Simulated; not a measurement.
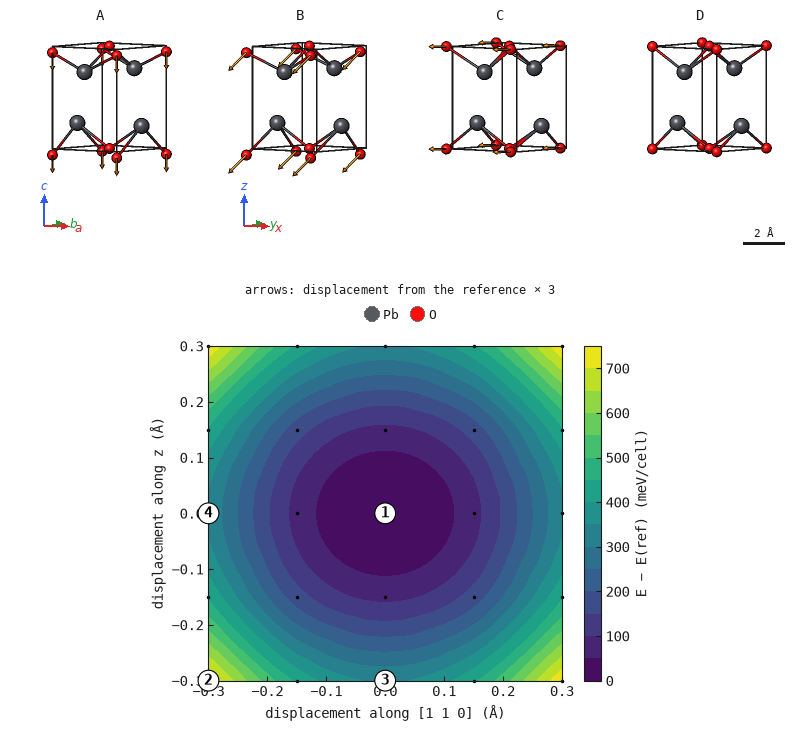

Energy scan for a crystal of PbO (P4/nmm), in which an O atom (one in each cell of 4 atoms) is moved over the plane of the Cartesian directions [1 1 0] and z, all else fixed. The map is interpolated between the computed points (dots). The frames are shuffled; each belongs to one numbered point. A ball-and-stick model of the cell of the calculation, seen nearly along the normal of the scanned plane. Orange arrows: displacements from the reference.

Method: DFT PBE, scalar-relativistic, plane waves, PAW. Set-up: plane-wave cutoff 420 eV; k-point mesh 8 × 8 × 6; occupations gaussian; smearing width 0.05 eV; no spin polarisation. Energies (free energies at the smearing named) are counted from the cell as listed in its source, which wasn't relaxed.

### Which frame belongs to which numbered point?

Point 1 is frame D, at (0.00, 0.00) and 0 meV/cell; 2 is frame B, at (−0.30, −0.30) and 741 meV/cell; 3 is frame A, at (0.00, −0.30) and 343 meV/cell; 4 is frame C, at (−0.30, 0.00) and 340 meV/cell. In pairs of (displacement along [1 1 0] (Å); displacement along z (Å)): the lowest computed point lies at (0.00, 0.00) (0 meV/cell), the highest at (−0.30, −0.30), (0.30, −0.30), (0.30, 0.30), (−0.30, 0.30) (741 meV/cell).  Over the ranges scanned the energy rises by about as much along both axes.

Limits of the set-up: without a dispersion correction the spacing of layers or molecules that only dispersion holds together is unreliable.

Run times: 9 of the runs behind this (PBE single point; inputs of 4 atoms) took 7.3 to 48 s of wall time each (median 30 s), on one thread of Arm Neoverse V1. Launch command: `dft run input.yaml --threads 1 --pin off --max-ram 2560MiB --backend cpu --events-out ev --progress --plain --runs-dir out`. The hosts were shared, so the times are rough. The program was a development build.
